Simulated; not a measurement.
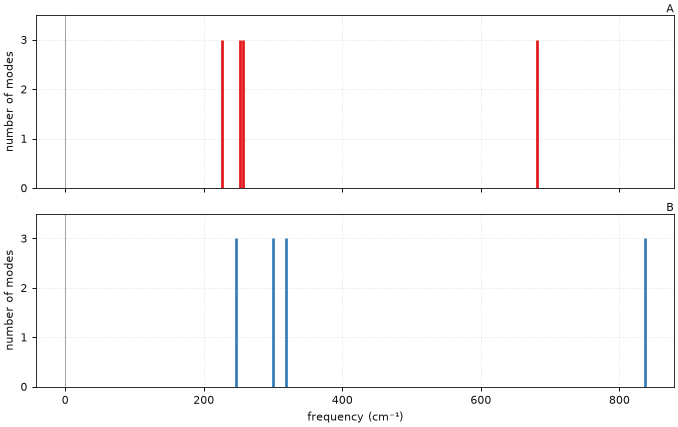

The figure compares two calculations of the zone-centre optical phonon frequencies (the three acoustic modes are left out). The first is for Ti₃AlC, space group Pm-3m (No. 221).

Cell as given: a = 4.171 Å, b = 4.171 Å, c = 4.171 Å, α = 90.00°, β = 90.00°, γ = 90.00°; 5 atoms.

How it was computed, with an electronic-structure code: harmonic phonon frequencies at the zone centre with atoms at rest in the given cell, without the long-range term of polar modes, the three translations left out, imaginary frequencies are negative; plane waves with PAW datasets, Γ-centred k mesh. Level: PBEsol, no spin polarisation.

- wave cutoff: 420 eV
- k mesh: 8×8×8
- occupations: Fermi–Dirac
- smearing width: 0.15 eV
- volume relative to the relaxed cell: 1.02
- phonon method: linear response

In the second, the cell is compressed by 13.2 % in volume, to 12.60 Å³/atom. The second calculation uses k mesh 10×10×10.

### Which of A and B is the second calculation, and what did the change do?

B. The highest mode rises from 681.6 to 837.3 cm⁻¹ (+23 %) and the lowest optical mode rises from 226.6 to 246.0 cm⁻¹ (+8.6 %). The shift of the highest mode amounts to a Grüneisen parameter of 1.45.

For both, limits of the calculation: metal sensitive to the k mesh.

Run times: of two timed runs behind this (PBEsol phonon), the shorter took 33 s of wall time and the longer 49 s, on 2 threads of Intel Xeon 6975P-C (Granite Rapids). Launch command: `dft run input.yaml --threads 2 --pin off --max-ram 7168MiB --backend cpu --events-out ev --progress --plain --runs-dir out`. The hosts were shared, and the program was a development build.
